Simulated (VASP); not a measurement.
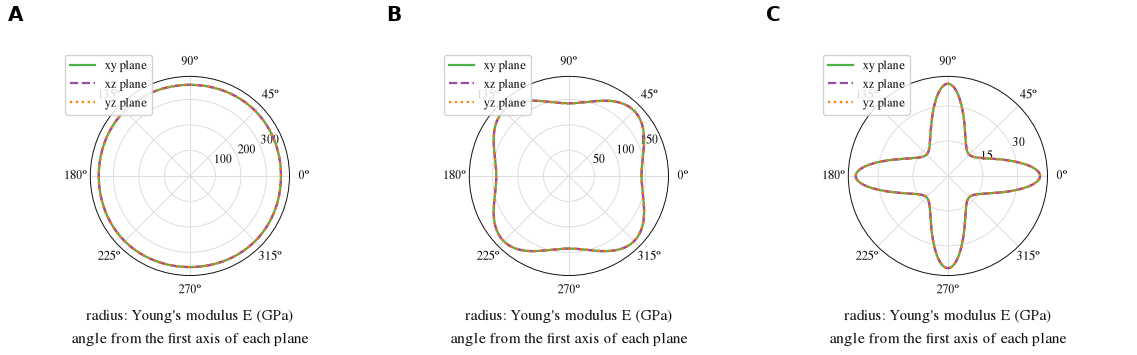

Each panel shows the Young's modulus as a function of direction in the xy, xz and yz planes for one of these solids: CsH, Pm-3m (No. 221), 28.6 Å³/atom; Ta, Im-3m (No. 229), 18.2 Å³/atom; W, Im-3m (No. 229), 16.2 Å³/atom.

How it was computed, with VASP 6.6.1: plane-wave DFT, no spin polarisation; elastic constants in Voigt order on the axes of the given cell. Level: PBE.

### Which panel belongs to which solid?

A is W (E along x, y, z: 358, 358, 358 GPa); B is Ta (E along x, y, z: 142, 142, 142 GPa); C is CsH (E along x, y, z: 39.6, 39.6, 39.6 GPa).

Time and hardware: 3 timed runs behind this took 95 s to 9.4 min of wall time each, on one MPI rank of various AMD EPYC and Intel Xeon processors. The hosts were shared with other jobs, which can slow a run.
